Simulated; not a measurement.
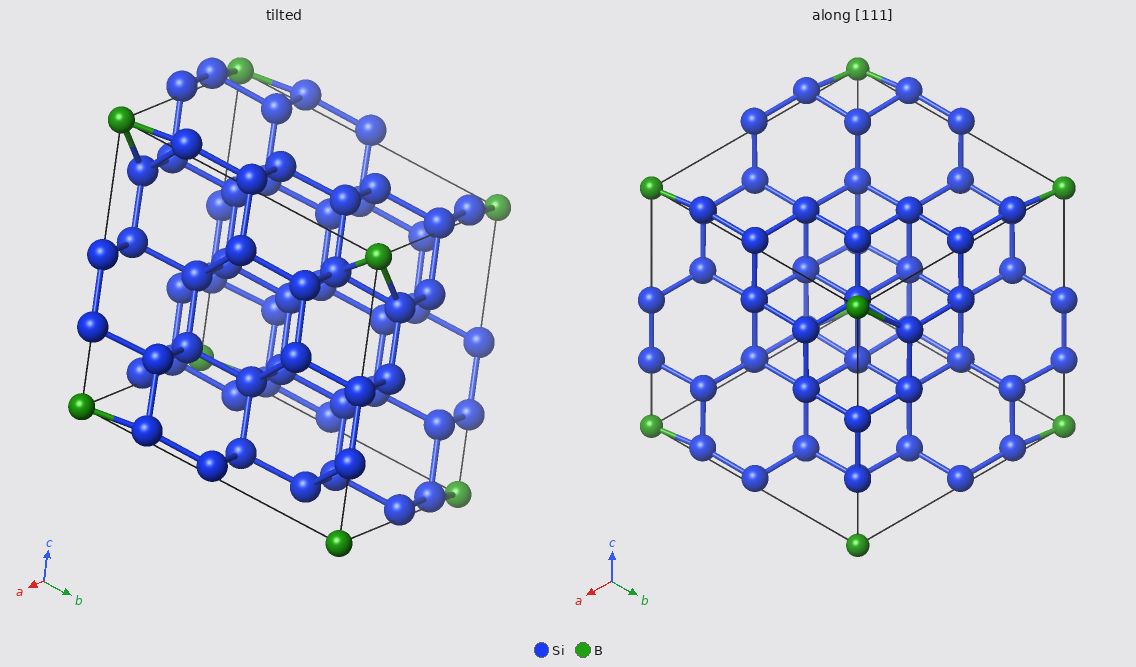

This ball-and-stick model is shown slightly off an axis and along [111]. The lines enclose the simulation cell; boundary atoms appear with their images.

What structure is drawn here?

- It has the composition Si$_{32}$B.
- It has 33 atoms to the cell (32 Si, 1 B).

Its origin is a structure listed in the Materials Project, repeated into a supercell with a point defect put in. Later steps of the study changed the cell or its atoms. It was run through an electronic-structure code as a DFT input.

The PBE path search behind this (33 atoms in its input) took 3.5 min of wall time on 4 threads of Arm Neoverse V2, with a peak memory of 2.8 GiB. The host was shared with other jobs. The program was a development build.
